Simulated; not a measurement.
# WO3: structure and electronic properties, part 2 of 4

This session takes WO3 and sets out to relax cell and atoms and compute bands, density of states and charges.

DFT PBE+U, scalar-relativistic, plane waves, PAW.

## 3. Rough relaxation on the coarse mesh

input.yaml reads:

```yaml
crystal:
  lattice:
    - [5.3031, 0.0, 0.0]
    - [0.0, 5.3031, 0.0]
    - [0.0, 0.0, 3.9348]
  atoms:
    - { symbol: W, position: [0.5, 0.0, 0.9336] }
    - { symbol: W, position: [0.0, 0.5, 0.0664] }
    - { symbol: O, position: [0.25, 0.75, 0.0] }
    - { symbol: O, position: [0.75, 0.75, 0.0] }
    - { symbol: O, position: [0.75, 0.25, 0.0] }
    - { symbol: O, position: [0.25, 0.25, 0.0] }
    - { symbol: O, position: [0.5, 0.0, 0.494] }
    - { symbol: O, position: [0.0, 0.5, 0.506] }
basis:
  ecutwfc: 420
kpoints:
  mp_grid: { grid: [4, 4, 6] }
hamiltonian:
  xc: pbe
  hubbard: { sites: [{ species: W, l: d, u_eff: 6.2 }] }
scf:
  occupations: { method: gaussian, width: 0.1 }
output:
  forces: true
  stress: true
  eigenvalues: true
relax:
  adjacent_minimum: "off"
  f_tol: 0.05
  max_steps: 80
  cell: { stress_tol: 0.5 }
```

On the command line:

```sh
$ dft run input.yaml --threads 2 --pin off --max-ram 5120MiB --backend cpu --events-out ev --progress --plain --runs-dir out
```

Log:

```text
Warning: RAYON_NUM_THREADS=2 ignored (pool sized by the plan → 2); use --threads N
W: projections on atomic orbitals take those of the free atom [Kr 4d10 4f14] 5s2 5p6 5d4 6s2, of charge +0.00 (hamiltonian.pseudopotentials.projection_atoms); the dataset's partial waves leave at most 6.5e-5 of an orbital's norm unspanned inside its sphere
O: projections on atomic orbitals take those of the free atom [He] 2s2 2p4, of charge +0.00 (hamiltonian.pseudopotentials.projection_atoms); the dataset's partial waves leave at most 1.9e-8 of an orbital's norm unspanned inside its sphere
Engine: dft, aarch64-unknown-linux-gnu
Pseudopotentials: kind: paw
Pseudopotential: W, paw, valence charge 14, recommended cutoff 420 eV (normal), W.paw
Pseudopotential: O, paw, valence charge 6, recommended cutoff 420 eV (normal), O.paw
Functional definition: PBE
  parameter kappa = 0.804
  parameter beta = 0.06672455060314922
  exchange = pbe_x(kappa = kappa, mu = beta*pi^2/3)
  correlation = pbe_c(beta = beta)
Crystal: 8 atoms, lattice volume = 110.658 Å³
Basis set: ecut = 420 eV, 2141 PW (Γ), exchange–correlation on 72×72×54 points (8 copies of the dense FFT grid, shifted against one another)
Bands: 40, of which v1, the nominal top of the filled ones, is band 32 counted from 1 (31 counted from 0)
Symmetry: 16 space group operations
Space group: P4/nmm (ITA 129), of the structure as read, at distance tolerance 4.8e-5 Å
k-points: 24 of 96
Non-local potential: W, projectors of the file, l = 0: 3, l = 1: 2, l = 2: 2, l = 3: 1
Non-local potential: O, projectors of the file, l = 0: 2, l = 1: 2, l = 2: 1
PAW form: soft (Blöchl's): semilocal exchange-correlation on the pseudo side does not see the compensation charge
PAW one-centre angular grid: W, 590 points (default); XC on 64 Gauss nodes
PAW one-centre angular grid: O, 110 points (default); XC on 64 Gauss nodes
Initial density: superposition of atomic densities (chi_scale 0.1, normalization cell, long waves of neutral atoms under a Hubbard term (reshape's long-wave potential 0.00 eV rms, cloud 2.28 Å wide))
Initial wavefunctions: pseudopotential atomic-orbital guess
Functional: x = pbe(κ = 0.804, μ = 0.2195149727645171), c = pbe(β = 0.06672455060314922)
SCF iter   1: F=—  HF=-24167.441598 eV  |F-HF|=—  |Δ(HF+E_count)|=         —  Δρ=1.42e-1  dr2=2.19e1  ethr=3.10e-3  ⟨swp⟩=5.3  Hψ=3774  notcnv=0  defer=2
preconditioner: auto → Resta (q_TF=auto, 2.490 Å⁻¹)  ε∞=4.5  [insulator: Δε(μ)=3.469 eV  Ē_g=13.142 eV  σ=0.100 eV  W_gap=1.00  n_scr=30 (ndim 8)  ℏωp=24.5 eV  f_vac=0.115  D(μ)=0.00/eV (n_scr^D=0)  ε∞_Penn≈4.5]
SCF iter   2: F=—  HF=-24162.522191 eV  |F-HF|=—  |Δ(HF+E_count)|=    4.92e0  Δρ=5.12e-2  dr2=1.21e0  ethr=3.10e-3  ⟨swp⟩=3.4  Hψ=2527  notcnv=0  defer=49
SCF iter   3: F=—  HF=-24162.387482 eV  |F-HF|=—  |Δ(HF+E_count)|=   1.35e-1  Δρ=2.43e-2  dr2=3.21e-1  ethr=1.89e-3  ⟨swp⟩=2.5  Hψ=1566  notcnv=0  defer=48
SCF iter   4: F=—  HF=-24162.406648 eV  |F-HF|=—  |Δ(HF+E_count)|=   1.92e-2  Δρ=9.58e-3  dr2=9.66e-2  ethr=5.02e-4  ⟨swp⟩=2.0  Hψ=1576  notcnv=0  defer=48
SCF iter   5: F=—  HF=-24162.393672 eV  |F-HF|=—  |Δ(HF+E_count)|=   1.30e-2  Δρ=2.07e-3  dr2=7.79e-3  ethr=1.51e-4  ⟨swp⟩=2.0  Hψ=1336  notcnv=0  defer=48
SCF iter   6: F=—  HF=-24162.399584 eV  |F-HF|=—  |Δ(HF+E_count)|=   5.91e-3  Δρ=1.02e-3  dr2=1.44e-3  ethr=1.22e-5  ⟨swp⟩=2.2  Hψ=1611  notcnv=0  defer=48
SCF iter   7: F=—  HF=-24162.400173 eV  |F-HF|=—  |Δ(HF+E_count)|=   5.89e-4  Δρ=5.28e-4  dr2=3.90e-4  ethr=2.25e-6  ⟨swp⟩=2.5  Hψ=1244  notcnv=0  defer=48
SCF iter   8: F=—  HF=-24162.400328 eV  |F-HF|=—  |Δ(HF+E_count)|=   1.55e-4  Δρ=1.40e-4  dr2=2.82e-5  ethr=6.10e-7  ⟨swp⟩=2.0  Hψ=1524  notcnv=0  defer=48
SCF iter   9: F=—  HF=-24162.400335 eV  |F-HF|=—  |Δ(HF+E_count)|=   7.33e-6  Δρ=1.96e-5  dr2=4.84e-7  ethr=4.40e-8  ⟨swp⟩=2.4  Hψ=1467  notcnv=0  defer=48
SCF iter  10: F=-24162.400335 eV  HF=-24162.400335 eV  |F-HF|=1.36e-8  |Δ(HF+E_count)|=   4.13e-7  Δρ=2.54e-6  dr2=5.65e-9  ethr=1.56e-10  ⟨swp⟩=12.5  Hψ=4617  notcnv=0
SCF 1 converged in 10 iterations: F = -24162.400335 eV  dr2 = 5.65e-9
relax step   1: F+E_penalty+E_count = -24162.40033547 eV  Δ(F+E_penalty+E_count) = +0.000e0 eV  max|allowed force component| = 1.232e0 eV/Å  Δτ_max = 0.0000 Å  P = +8.135 GPa  Ω = 110.658 Å³  (10 SCF iters, dr2 threshold 1.00e-7 eV, accepted)
Crystal: 8 atoms, lattice volume = 114.653 Å³
Basis set: ecut = 420 eV, 2197 PW (Γ), exchange–correlation on 72×72×54 points (8 copies of the dense FFT grid, shifted against one another)
Initial density: handed on by an earlier stage of this run
Initial wavefunctions: those handed on with the density
iter 1 solved again at ethr=9.85e-5 eV; its pass at ethr=3.10e-3 eV (dr2=6.30e-2 eV) is discarded
SCF iter   1: F=—  HF=-24162.499349 eV  |F-HF|=—  |Δ(HF+E_count)|=         —  Δρ=8.49e-3  dr2=6.55e-2  ethr=9.85e-5  ⟨swp⟩=1.2  Hψ=4730  notcnv=0
preconditioner: auto → Resta (q_TF=auto, 2.476 Å⁻¹)  ε∞=5.5  [insulator: Δε(μ)=1.087 eV  Ē_g=11.307 eV  σ=0.100 eV  W_gap=1.00  n_scr=30 (ndim 8)  ℏωp=24.0 eV  f_vac=0.214  D(μ)=0.00/eV (n_scr^D=0)  ε∞_Penn≈5.5]
SCF iter   2: F=—  HF=-24162.483271 eV  |F-HF|=—  |Δ(HF+E_count)|=   1.61e-2  Δρ=2.88e-3  dr2=1.12e-2  ethr=9.85e-5  ⟨swp⟩=2.0  Hψ=1669  notcnv=0
SCF iter   3: F=—  HF=-24162.481491 eV  |F-HF|=—  |Δ(HF+E_count)|=   1.78e-3  Δρ=1.43e-3  dr2=3.11e-3  ethr=1.76e-5  ⟨swp⟩=1.8  Hψ=1002  notcnv=0
SCF iter   4: F=—  HF=-24162.480757 eV  |F-HF|=—  |Δ(HF+E_count)|=   7.34e-4  Δρ=6.11e-4  dr2=6.67e-4  ethr=4.86e-6  ⟨swp⟩=2.5  Hψ=1490  notcnv=0
SCF iter   5: F=—  HF=-24162.480633 eV  |F-HF|=—  |Δ(HF+E_count)|=   1.24e-4  Δρ=4.58e-4  dr2=2.37e-4  ethr=1.04e-6  ⟨swp⟩=2.0  Hψ=1463  notcnv=0
SCF iter   6: F=—  HF=-24162.480579 eV  |F-HF|=—  |Δ(HF+E_count)|=   5.36e-5  Δρ=7.07e-5  dr2=7.80e-6  ethr=3.70e-7  ⟨swp⟩=2.0  Hψ=1422  notcnv=0
SCF iter   7: F=-24162.480578 eV  HF=-24162.480578 eV  |F-HF|=5.83e-8  |Δ(HF+E_count)|=   1.14e-6  Δρ=2.12e-5  dr2=6.42e-7  ethr=1.25e-9  ⟨swp⟩=4.8  Hψ=4155  notcnv=0
the search or the solves at the SCF's close seem to have found levels that the self-consistency loop had missed (the run counts 2). By its estimate they hold under 1e-12 electrons; where the run keeps them, the occupations were computed again with them
SCF 2 converged in 7 iterations: F = -24162.480578 eV  dr2 = 6.42e-7
relax step   2: F+E_penalty+E_count = -24162.48057824 eV  Δ(F+E_penalty+E_count) = -8.024e-2 eV  max|allowed force component| = 8.695e-2 eV/Å  Δτ_max = 0.0028 Å  P = -0.567 GPa  Ω = 114.653 Å³  energy of the carried Pulay correction = -1.591e-2 eV  (7 SCF iters, dr2 threshold 8.00e-7 eV, accepted)
Crystal: 8 atoms, lattice volume = 114.316 Å³
Basis set: ecut = 420 eV, 2189 PW (Γ), exchange–correlation on 72×72×54 points (8 copies of the dense FFT grid, shifted against one another)
iter 1 solved again at ethr=1.08e-6 eV; its pass at ethr=3.10e-3 eV (dr2=6.91e-4 eV) is discarded
SCF iter   1: F=—  HF=-24162.482920 eV  |F-HF|=—  |Δ(HF+E_count)|=         —  Δρ=7.92e-4  dr2=6.08e-4  ethr=1.08e-6  ⟨swp⟩=2.3  Hψ=4087  notcnv=0
preconditioner: auto → Resta (q_TF=auto, 2.477 Å⁻¹)  ε∞=5.5  [insulator: Δε(μ)=1.160 eV  Ē_g=11.361 eV  σ=0.100 eV  W_gap=1.00  n_scr=30 (ndim 8)  ℏωp=24.1 eV  f_vac=0.206  D(μ)=0.00/eV (n_scr^D=0)  ε∞_Penn≈5.5]
SCF iter   2: F=—  HF=-24162.482795 eV  |F-HF|=—  |Δ(HF+E_count)|=   1.24e-4  Δρ=3.07e-4  dr2=8.19e-5  ethr=9.49e-7  ⟨swp⟩=2.0  Hψ=1495  notcnv=0
SCF iter   3: F=—  HF=-24162.482786 eV  |F-HF|=—  |Δ(HF+E_count)|=   9.53e-6  Δρ=1.54e-4  dr2=2.28e-5  ethr=1.28e-7  ⟨swp⟩=2.4  Hψ=1249  notcnv=0
SCF iter   4: F=—  HF=-24162.482783 eV  |F-HF|=—  |Δ(HF+E_count)|=   2.86e-6  Δρ=6.81e-5  dr2=4.78e-6  ethr=3.56e-8  ⟨swp⟩=2.6  Hψ=1652  notcnv=0
SCF iter   5: F=-24162.482782 eV  HF=-24162.482782 eV  |F-HF|=5.39e-8  |Δ(HF+E_count)|=   7.75e-7  Δρ=1.86e-5  dr2=5.61e-7  ethr=1.25e-9  ⟨swp⟩=4.1  Hψ=3908  notcnv=0
SCF 3 converged in 5 iterations: F = -24162.482782 eV  dr2 = 5.61e-7
relax step   3: F+E_penalty+E_count = -24162.48278216 eV  Δ(F+E_penalty+E_count) = -2.204e-3 eV  max|allowed force component| = 7.406e-2 eV/Å  Δτ_max = 0.0028 Å  P = -0.049 GPa  Ω = 114.316 Å³  energy of the carried Pulay correction = -1.459e-2 eV  (5 SCF iters, dr2 threshold 8.00e-7 eV, accepted)
Crystal: 8 atoms, lattice volume = 114.303 Å³
iter 1 solved again at ethr=4.95e-7 eV; its pass at ethr=3.10e-3 eV (dr2=3.17e-4 eV) is discarded
SCF iter   1: F=—  HF=-24162.483034 eV  |F-HF|=—  |Δ(HF+E_count)|=         —  Δρ=5.30e-4  dr2=3.39e-4  ethr=4.95e-7  ⟨swp⟩=2.9  Hψ=4272  notcnv=0
preconditioner: auto → Resta (q_TF=auto, 2.477 Å⁻¹)  ε∞=5.5  [insulator: Δε(μ)=1.155 eV  Ē_g=11.346 eV  σ=0.100 eV  W_gap=1.00  n_scr=30 (ndim 8)  ℏωp=24.1 eV  f_vac=0.206  D(μ)=0.00/eV (n_scr^D=0)  ε∞_Penn≈5.5]
SCF iter   2: F=—  HF=-24162.482970 eV  |F-HF|=—  |Δ(HF+E_count)|=   6.47e-5  Δρ=2.81e-4  dr2=5.65e-5  ethr=4.95e-7  ⟨swp⟩=2.0  Hψ=1333  notcnv=0
SCF iter   3: F=—  HF=-24162.482958 eV  |F-HF|=—  |Δ(HF+E_count)|=   1.18e-5  Δρ=1.22e-4  dr2=1.75e-5  ethr=8.83e-8  ⟨swp⟩=2.0  Hψ=1461  notcnv=0
SCF iter   4: F=—  HF=-24162.482955 eV  |F-HF|=—  |Δ(HF+E_count)|=   3.30e-6  Δρ=3.13e-5  dr2=7.67e-7  ethr=2.74e-8  ⟨swp⟩=2.0  Hψ=1354  notcnv=0
SCF iter   5: F=-24162.482955 eV  HF=-24162.482955 eV  |F-HF|=1.26e-7  |Δ(HF+E_count)|=   1.02e-7  Δρ=1.23e-5  dr2=2.11e-7  ethr=5.36e-10  ⟨swp⟩=6.4  Hψ=3925  notcnv=0
SCF 4 converged in 5 iterations: F = -24162.482955 eV  dr2 = 2.11e-7
relax step   4: F+E_penalty+E_count = -24162.48295458 eV  Δ(F+E_penalty+E_count) = -1.724e-4 eV  max|allowed force component| = 6.411e-2 eV/Å  Δτ_max = 0.0030 Å  P = -0.306 GPa  Ω = 114.303 Å³  energy of the carried Pulay correction = -1.454e-2 eV  (5 SCF iters, dr2 threshold 3.43e-7 eV, accepted)
Crystal: 8 atoms, lattice volume = 114.115 Å³
iter 1 solved again at ethr=5.84e-7 eV; its pass at ethr=3.10e-3 eV (dr2=3.74e-4 eV) is discarded
SCF iter   1: F=—  HF=-24162.483950 eV  |F-HF|=—  |Δ(HF+E_count)|=         —  Δρ=8.81e-4  dr2=3.33e-4  ethr=5.84e-7  ⟨swp⟩=2.7  Hψ=4475  notcnv=0
preconditioner: auto → Resta (q_TF=auto, 2.478 Å⁻¹)  ε∞=5.5  [insulator: Δε(μ)=1.158 eV  Ē_g=11.355 eV  σ=0.100 eV  W_gap=1.00  n_scr=30 (ndim 8)  ℏωp=24.1 eV  f_vac=0.206  D(μ)=0.00/eV (n_scr^D=0)  ε∞_Penn≈5.5]
SCF iter   2: F=—  HF=-24162.483933 eV  |F-HF|=—  |Δ(HF+E_count)|=   1.69e-5  Δρ=4.73e-4  dr2=1.05e-4  ethr=5.21e-7  ⟨swp⟩=2.8  Hψ=1510  notcnv=0
SCF iter   3: F=—  HF=-24162.483942 eV  |F-HF|=—  |Δ(HF+E_count)|=   8.47e-6  Δρ=2.02e-4  dr2=3.92e-5  ethr=1.64e-7  ⟨swp⟩=2.7  Hψ=1663  notcnv=0
SCF iter   4: F=—  HF=-24162.483937 eV  |F-HF|=—  |Δ(HF+E_count)|=   4.68e-6  Δρ=3.91e-5  dr2=1.10e-6  ethr=6.13e-8  ⟨swp⟩=2.0  Hψ=1423  notcnv=0
SCF iter   5: F=—  HF=-24162.483937 eV  |F-HF|=—  |Δ(HF+E_count)|=   6.14e-7  Δρ=3.01e-5  dr2=8.56e-7  ethr=1.25e-9  ⟨swp⟩=6.1  Hψ=4028  notcnv=0
SCF iter   6: F=-24162.483937 eV  HF=-24162.483937 eV  |F-HF|=8.03e-9  |Δ(HF+E_count)|=   1.19e-7  Δρ=4.82e-6  dr2=2.63e-8  ethr=1.25e-9  ⟨swp⟩=5.0  Hψ=3311  notcnv=0
SCF 5 converged in 6 iterations: F = -24162.483937 eV  dr2 = 2.63e-8
relax step   5: F+E_penalty+E_count = -24162.48393738 eV  Δ(F+E_penalty+E_count) = -9.828e-4 eV  max|allowed force component| = 3.147e-2 eV/Å  Δτ_max = 0.0070 Å  P = +0.043 GPa  Ω = 114.115 Å³  energy of the carried Pulay correction = -1.381e-2 eV  (6 SCF iters, dr2 threshold 8.00e-7 eV, accepted)
Initial wavefunctions: pseudopotential atomic-orbital guess (no wavefunctions were taken with the density)
iter 1 solved again at ethr=1.14e-7 eV; its pass at ethr=3.10e-3 eV (dr2=7.30e-5 eV) is discarded
SCF iter   1: F=—  HF=-24162.499169 eV  |F-HF|=—  |Δ(HF+E_count)|=         —  Δρ=3.42e-4  dr2=1.55e-5  ethr=1.14e-7  ⟨swp⟩=3.8  Hψ=6421  notcnv=0
preconditioner: auto → Resta (q_TF=auto, 2.478 Å⁻¹)  ε∞=5.5  [insulator: Δε(μ)=1.153 eV  Ē_g=11.354 eV  σ=0.100 eV  W_gap=1.00  n_scr=30 (ndim 8)  ℏωp=24.1 eV  f_vac=0.207  D(μ)=0.00/eV (n_scr^D=0)  ε∞_Penn≈5.5]
SCF iter   2: F=—  HF=-24162.500082 eV  |F-HF|=—  |Δ(HF+E_count)|=   9.14e-4  Δρ=1.68e-4  dr2=5.14e-6  ethr=2.43e-8  ⟨swp⟩=2.0  Hψ=1536  notcnv=0
SCF iter   3: F=—  HF=-24162.500386 eV  |F-HF|=—  |Δ(HF+E_count)|=   3.03e-4  Δρ=7.26e-5  dr2=6.03e-7  ethr=8.03e-9  ⟨swp⟩=2.0  Hψ=1312  notcnv=0
SCF iter   4: F=—  HF=-24162.500451 eV  |F-HF|=—  |Δ(HF+E_count)|=   6.55e-5  Δρ=7.92e-6  dr2=5.99e-8  ethr=9.42e-10  ⟨swp⟩=2.0  Hψ=1530  notcnv=0
SCF iter   5: F=—  HF=-24162.500451 eV  |F-HF|=—  |Δ(HF+E_count)|=   3.44e-8  Δρ=5.89e-6  dr2=3.35e-8  ethr=9.35e-11  ⟨swp⟩=2.0  Hψ=1499  notcnv=0
SCF iter   6: F=-24162.500451 eV  HF=-24162.500451 eV  |F-HF|=6.91e-11  |Δ(HF+E_count)|=   5.56e-9  Δρ=7.40e-7  dr2=4.52e-10  ethr=1.25e-11  ⟨swp⟩=4.0  Hψ=3935  notcnv=0
SCF 6 converged in 6 iterations: F = -24162.500451 eV  dr2 = 4.52e-10
relax step   6: F+E_penalty+E_count = -24162.50045108 eV  Δ(F+E_penalty+E_count) = -1.651e-2 eV  max|allowed force component| = 3.183e-2 eV/Å  Δτ_max = 0.0000 Å  P = +0.291 GPa  Ω = 114.115 Å³  stress off target by 3.42e-1 GPa  SCF on the basis re-selected at this cell (its energy is not comparable with the rows above)  (6 SCF iters)
basis re-selected at this cell: Δ(F+E_penalty+E_count) = -1.651e-2 eV, ΔP = +0.248 GPa vs the last step (what re-selecting the basis moved, of the pressure what is left beyond the Pulay correction that the steps carried, after the strain that the cell walked since its last selection, with what the two solves' SCF thresholds leave and, on support functions, any second-order correction that the steps lacked; it is no measure of the basis error at this ecutwfc). This SCF's stress stands 3.42e-1 GPa from its target on what of the cell is left free (relax.cell.stress_tol is 5.00e-1 GPa) and its largest allowed force component is 3.18e-2 eV/Å (relax.f_tol is 5.00e-2 eV/Å): within both
SCF converged after 6 iterations
Free energy (F): -24162.500451 eV
Harris-Foulkes:  -24162.500451 eV  (|F-HF|=6.91e-11)
Internal energy: -24162.500451 eV  (E = F + TS)
E sigma→0 (E₀):  -24162.500451 eV
Fermi energy:    6.575759 eV
--- Per-component energies (eV) ---
  E_band       = -722.760434
  E_kinetic    = 1936.496542
  E_local      = -5510.196243  (includes V_loc(G=0)·N_el)
  E_nonlocal   = 281.259692
  E_hartree    = 2028.155551
  E_xc         = -969.659642
  E_vxc        = -1032.683989  (∫ρ·V_xc dr)
  E_hubbard    = 14.085475  (on-site DFT+U / exact-exchange correction)
  E_vhub       = 6.424840  (the Hubbard potential's part of the band-sum identity)
  E_paw        = -18070.714397  (= ΣΔE_a)
  E_vpaw       = -460.387270  (= ΣTr[D̂ρ^β])
  E_aug_tail   = 0.014699  (compensation charges beyond the density's cutoff)
  E_ewald      = -3871.942128
  E_smearing   = -0.000000  (= −TS)
  E_closure    = -0.000000  (closes the sum)
  Σ components = -24162.500451   (vs F -24162.500451, Δ=0.00e0)
--- Forces (eV/Å), atoms counted from 1 ---
  atom   1  W     -0.00000000     0.00000000    -0.03182819
  atom   2  W      0.00000000     0.00000000     0.03182819
  atom   3  O     -0.00000000    -0.00000000     0.00000000
  atom   4  O     -0.00000000     0.00000000    -0.00000000
  atom   5  O     -0.00000000    -0.00000000    -0.00000000
  atom   6  O      0.00000000     0.00000000     0.00000000
  atom   7  O     -0.00000000     0.00000000    -0.00787016
  atom   8  O      0.00000000     0.00000000     0.00787016
  max |Σ_I F_I| component: 1.08e-28 eV/Å
--- Stress (GPa, compression-positive) ---
        0.341824      -0.000000      -0.000000
       -0.000000       0.341824       0.000000
       -0.000000       0.000000       0.188786
  P = ⅓ Tr σ = 0.2908 GPa (2.908 kbar)
--- Band table (eV; the first three rows and the last of 24) ---
  k-point 0: bands = ["-69.6988", "-69.6976", "-33.9308", "-33.9266", "-33.8979", "-33.8979", "-33.8381", "-33.8381", "-12.4857", "-11.6262", "-11.5105", "-11.3972", "-10.5518", "-10.5518", "-1.0270", "-0.9313", "0.7730", "2.1158", "2.1158", "2.6265", "3.0104", "3.0104", "3.2645", "3.3579", "3.3579", "4.4068", "4.4068", "4.4164", "4.7697", "4.8405", "4.8405", "5.9918", "7.1507", "7.7806", "7.7806", "10.6305", "10.9085", "10.9085", "11.2449", "11.3445"]
  k-point 1: bands = ["-69.6987", "-69.6979", "-33.9398", "-33.9354", "-33.8974", "-33.8974", "-33.8377", "-33.8377", "-12.3969", "-11.5075", "-11.4261", "-11.2823", "-10.5467", "-10.5467", "-1.0269", "-0.9264", "0.7902", "1.6356", "1.6356", "1.7220", "2.2057", "2.9216", "2.9216", "3.4319", "3.4319", "4.1057", "4.6797", "4.6797", "4.7158", "4.8479", "4.8479", "5.9927", "7.1544", "8.3424", "8.3424", "10.9874", "10.9874", "11.2474", "11.3539", "11.7163"]
  k-point 2: bands = ["-69.6983", "-69.6980", "-33.9580", "-33.9534", "-33.8964", "-33.8964", "-33.8368", "-33.8368", "-12.2496", "-11.5016", "-10.9985", "-10.9733", "-10.5368", "-10.5368", "-1.0258", "-0.9096", "0.1679", "0.4246", "0.8255", "1.0305", "1.0305", "2.8116", "2.8116", "3.1680", "3.1680", "3.7988", "4.6106", "4.8250", "4.8250", "5.3788", "5.3788", "5.9965", "7.1614", "9.3666", "9.3666", "11.2459", "11.2459", "11.2522", "11.3742", "12.9565"]
  k-point 23: bands = ["-69.6975", "-69.6975", "-33.9649", "-33.9649", "-33.8995", "-33.8995", "-33.8331", "-33.8331", "-11.8203", "-11.8203", "-10.7695", "-10.7695", "-10.5694", "-10.5694", "-0.9802", "-0.9802", "-0.4502", "-0.4502", "0.7481", "0.7481", "2.7461", "2.7461", "2.7477", "2.7477", "3.4451", "3.4451", "4.0123", "4.0123", "4.1603", "4.1603", "5.6407", "5.6407", "9.8831", "9.8831", "10.2258", "10.2258", "11.3926", "11.3926", "12.4948", "12.4948"]
Occupation matrices written to <dir>
--- Relaxed structure (5 steps of the walk, 5 accepted, 1 SCFs on fresh bases) ---
  F+E_penalty+E_count = -24162.50045108 eV   max|allowed force component| = 3.183e-2 eV/Å   (the final SCF, on the basis selected at the relaxed cell)
  cell:  # Å, volume = 114.1154 Å³
    - [5.3533266331954845, -9.041319163076376e-34, 0.0]
    - [-9.041319163076376e-34, 5.3533266331954845, 0.0]
    - [0.0, 0.0, 3.9819587678230817]
  atoms:
    - { symbol: W, position: [0.49999999999999994, 7.093175543799894e-38, 0.9363545930805334] }
    - { symbol: W, position: [3.050065483832992e-36, 0.49999999999999994, 0.06364540691946653] }
    - { symbol: O, position: [0.24999999999999997, 0.7499999999999998, -1.37770937847604e-20] }
    - { symbol: O, position: [0.7499999999999998, 0.7499999999999998, -1.37770937847604e-20] }
    - { symbol: O, position: [0.7499999999999998, 0.24999999999999997, -1.37770937847604e-20] }
    - { symbol: O, position: [0.24999999999999997, 0.24999999999999997, -1.37770937847604e-20] }
    - { symbol: O, position: [0.49999999999999994, 7.093175543799894e-38, 0.49398413662006635] }
    - { symbol: O, position: [-1.595964497354464e-35, 0.49999999999999994, 0.5060158633799338] }
```

It took 19 s on 2 threads of Arm Neoverse V2, shared host; peak memory 0.47 GiB.

Step by step:

| step | energy from step 1 (eV/cell) | largest force component (eV/Å) | pressure (GPa) | volume (Å³) |
| --- | --- | --- | --- | --- |
| 1 | 0.0000 | 1.2324 | 8.13 | 110.66 |
| 2 | -0.0802 | 0.0869 | -0.57 | 114.65 |
| 3 | -0.0824 | 0.0741 | -0.05 | 114.32 |
| 4 | -0.0826 | 0.0641 | -0.31 | 114.30 |
| 5 | -0.0836 | 0.0315 | 0.04 | 114.12 |
| 6 | -0.1001 | 0.0318 | 0.29 | 114.12 |

Step 1 is the start. Step 6 repeats the geometry before it on a plane-wave basis chosen anew for that cell, so its energy need not be comparable with the rows above.

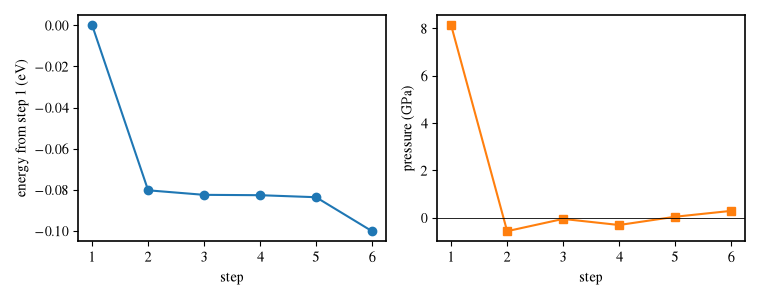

Energy and pressure along the relaxation.

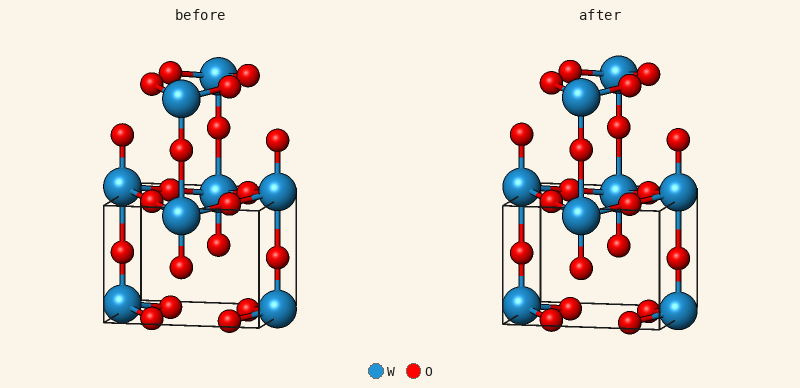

Before and after, at one scale. The change is too small to see at this scale.

|  | before | after | change |
| --- | --- | --- | --- |
| a (Å) | 5.303 | 5.353 | +0.9 % |
| b (Å) | 5.303 | 5.353 | +0.9 % |
| c (Å) | 3.935 | 3.982 | +1.2 % |
| volume (Å³/atom) | 13.83 | 14.26 | +3.1 % |
| shortest distance (Å) | 1.730 | 1.762 | +1.8 % |
| space group (0.01 Å) | P4/nmm | P4/nmm | same |

Forces and stress were held to the start's 16 operations: a distortion of lower symmetry was not tested.

(Part 2 of 4 ends here.)
